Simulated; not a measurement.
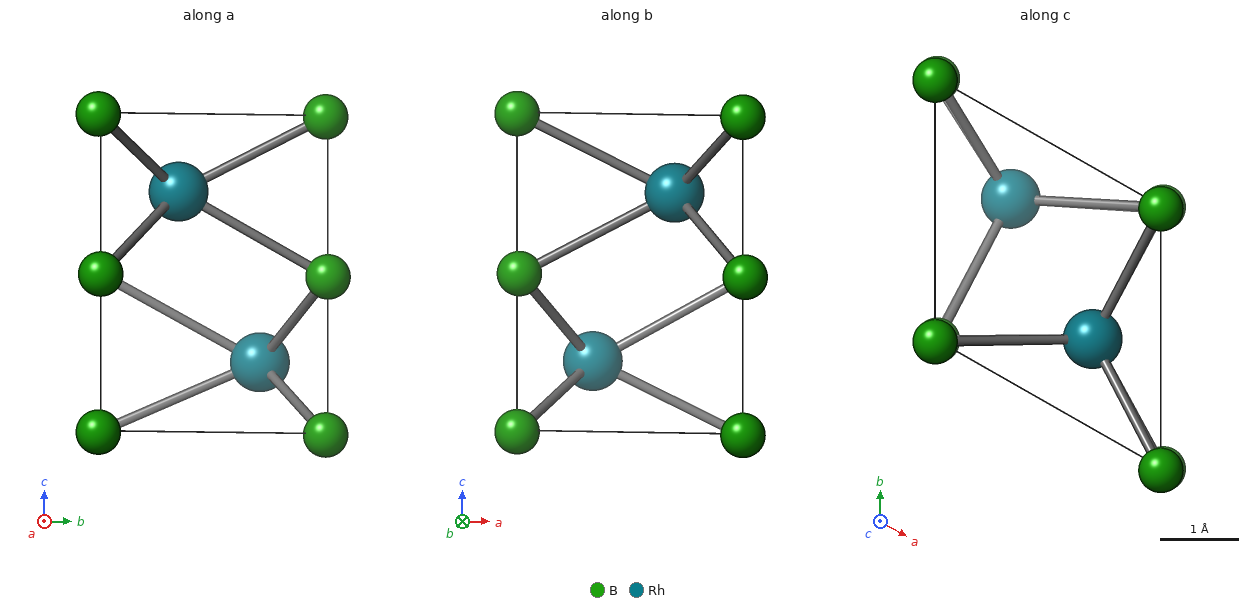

Ball-and-stick drawing of the structure, looking along the a axis, along the b axis and along the c axis. The wireframe shows the unit cell.

Lattice: a = 3.36 Å, b = 3.38 Å, c = 4.11 Å, α = 90.30°, β = 90.66°, γ = 119.66°.

Sticks join B–Rh up to 2.63 Å (cut-off distances).

The composition is BRh.

### Describe the environment of the Rh atoms.

Six B at about 2.0 to 2.4 Å. Some metal-metal contacts may not be counted.

### Describe the connectivity.

The bonds build a three-dimensional framework.

### Which symmetric structure lies closest to this one?

It is a distorted form of a primitive hexagonal structure, space group P6_3/mmc (No. 194) within 0.45 Å: anti-NiAs type.

Its origin is a structure listed in the Materials Project. The cell was then strained or its atoms displaced on purpose. It was the input of a calculation with the program.

At this level of theory the cell isn't at rest (compressed, at 7 GPa and force components up to 2.3 eV/Å), so its distances can differ from those at equilibrium, the more so the softer the solid.

Run time: the PBE single point behind this (4 atoms in its input) took 2.1 s on 2 threads (processor not recorded). The program was a development build.
